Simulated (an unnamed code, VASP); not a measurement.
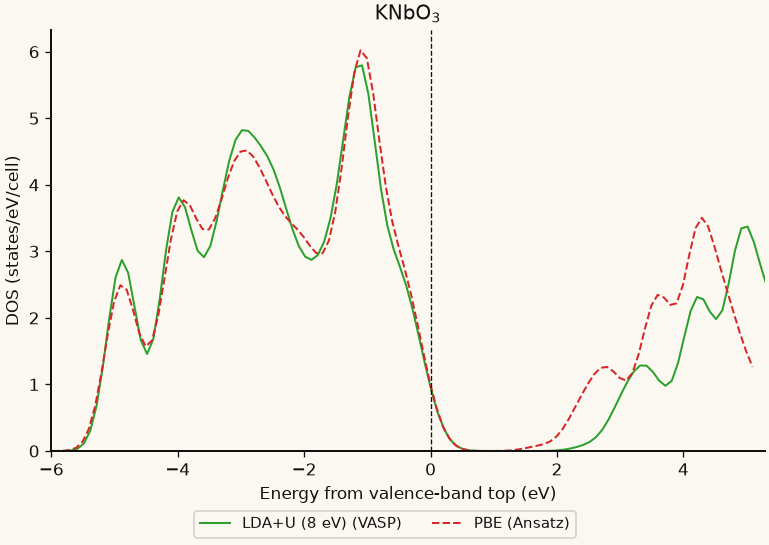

Total densities of states of KNbO₃, space group P4mm, 5 atoms in the cell (a = 3.996 Å, c = 4.063 Å (tetragonal axes)), by two methods on the same cell. The DOS curves are built from the levels of the k mesh with Gaussians 0.55 eV wide, which also blur the band edges; ripples of that width can come from the mesh. Each is counted from its own valence-band top.

### What changes from one method to the other?

LDA+U (8 eV) (VASP) gives a gap of 2.41 eV and PBE (unnamed code) gives a gap of 1.68 eV.

Settings. LDA+U (8 eV) (VASP): Nb d U = 8 eV, J = 1.0 eV, VASP PAW LDA potentials, release 64 (Nb_sv, K_sv, O), no spin polarisation, no spin-orbit coupling, 7×7×7 k mesh, 520 eV cutoff, tetrahedron occupations (VASP 6.6.1). PBE (unnamed code): unnamed-code PAW, no spin polarisation, no spin-orbit coupling, 7×7×7 k mesh, 420 eV cutoff, Fermi-Dirac smearing of 0.05 eV (unnamed code).

Gaps are the smallest over all k points computed. The two runs differ in program as well. Most measured crystals of this composition in the Crystallography Open Database have another space group (No. 38). PBE (unnamed code): odd divisions of the mesh miss points on the zone boundary, where band edges often lie, so the gap on the mesh can be too wide. LDA, GGA and most meta-GGA functionals understate gaps. An odd mesh through Γ misses points on the zone boundary, where band edges often lie.

Cost of the runs:

|  | VASP | unnamed code |
| --- | --- | --- |
| wall time | not given | 3.3 s |
| run on | 1 core | 2 threads |
| processor | AMD EPYC 7R13 (Zen 3) | Arm Neoverse V1 |
| launch command | `python run.py` | `dft run input.yaml --threads 2 --pin off --max-ram 5120MiB --backend cpu --events-out ev --progress --plain --runs-dir out` |

Each time is that of a single run on a host shared with other jobs, which can slow it. A time includes anything else that the run computed. The unnamed code was a development build. These times show the scale of the cost.
